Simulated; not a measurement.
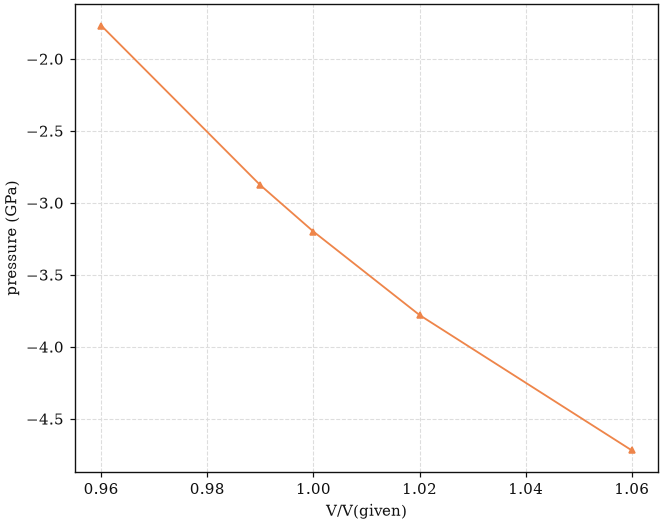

Plotted: pressure against V/V(given) for CuI, space group P6_3mc (No. 186).

Starting cell:
```
CELL_PARAMETERS angstrom
4.31000 0.00000 0.00000
-2.15500 3.73257 0.00000
0.00000 0.00000 7.09000
ATOMIC_POSITIONS crystal
Cu 0.33333 0.66667 0.00000
Cu 0.66667 0.33333 0.50000
I 0.33333 0.66667 0.38500
I 0.66667 0.33333 0.88500
```

How it was computed, with an electronic-structure code: periodic Kohn-Sham DFT of a crystal at fixed atoms, scaled to the stated factor times the given cell; pressure positive in compression. Level: PBEsol.

- method: all-electron PAW
- relativity: scalar
- k mesh: 11×11×6
- occupations: Fermi–Dirac
- smearing width: 0.03 eV
- nucleus: Gaussian

V(given) is 28.51 Å³/atom.

From this curve and the settings, what does the calculation give for the largest field gradient Vzz at the same points?

The largest field gradient Vzz falls from −2.460 1e21 V/m² at V/V(given) 0.96 to −3.251 1e21 V/m² at 1.06.

```csv
V/V(given),largest field gradient Vzz (1e21 V/m²)
0.96,-2.460
0.99,-2.715
1.00,-2.797
1.02,-2.954
1.06,-3.251
```

Limits of the calculation: field gradient without spin-orbit coupling on heavy atoms; no spin-orbit coupling on heavy atoms; the volumes run don't bracket the minimum of the energy, so any equilibrium value is extrapolated; the atomic fractions, and in a volume scan the shape, are frozen while scaling, which makes layered, chain and framework solids too stiff.

Timing: 5 timed runs behind this (inputs of 4 atoms) needed 47 to 97 s of wall time each (median 54 s), on one thread of Arm Neoverse V2. Launch command: `dft run input.yaml --threads 1 --pin off --max-ram 6144MiB --backend cpu --events-out ev --progress --plain --runs-dir out`. The hosts were shared, and the program was a development build.
